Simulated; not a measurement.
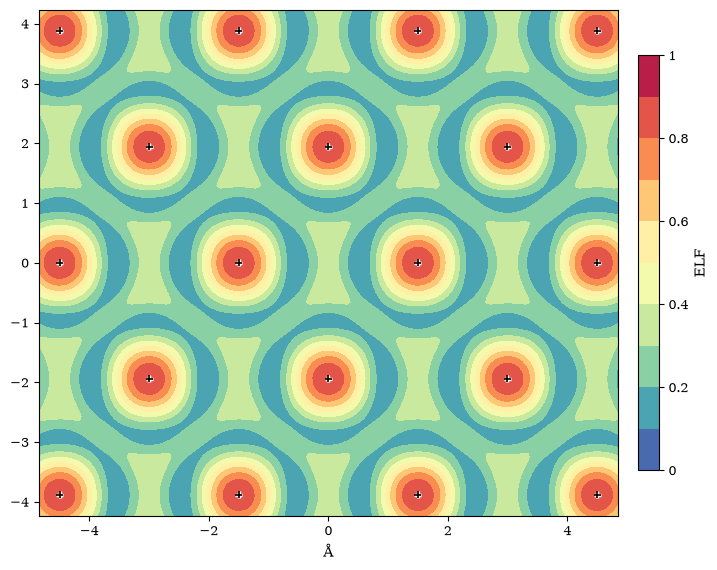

The ELF on a plane through atoms (crosses mark nuclei in the plane).

These are results of Kohn-Sham DFT of a periodic cell, PBE, built-in PAW, not measurements.

Candidates:
A. Si, a = 4.74 Å, b = 4.74 Å, c = 2.66 Å, α = 90.00°, β = 90.00°, γ = 90.00°. Space group I4₁/amd; a cell that goes back to a database of computed crystals (as listed there, or changed since), not necessarily the ambient phase; computed pressure about 3 GPa in this cell.
B. Fe, a = 3.00 Å, b = 3.88 Å, c = 3.93 Å, α = 90.00°, β = 90.00°, γ = 90.00°. Space group Fmmm; a cell that goes back to a database of computed crystals (as listed there, or changed since), not necessarily the ambient phase; spin-polarised.

**Which candidate gave the map?**

Candidate B: Fe on the (001) plane of the conventional cell, which holds Fe. Fe–Fe (2.45 Å): the ELF is about 0.25 at the midpoint (no shared electron pair shows on this line).

Cost: of two timed runs behind this (PBE single point), the shorter needed 0.48 s of wall time and the longer 5.3 s, on 2 threads of AMD EPYC 9R45 (Zen 5) or Intel Xeon Platinum 8488C (Sapphire Rapids). The hosts were shared, and the program was a development build.
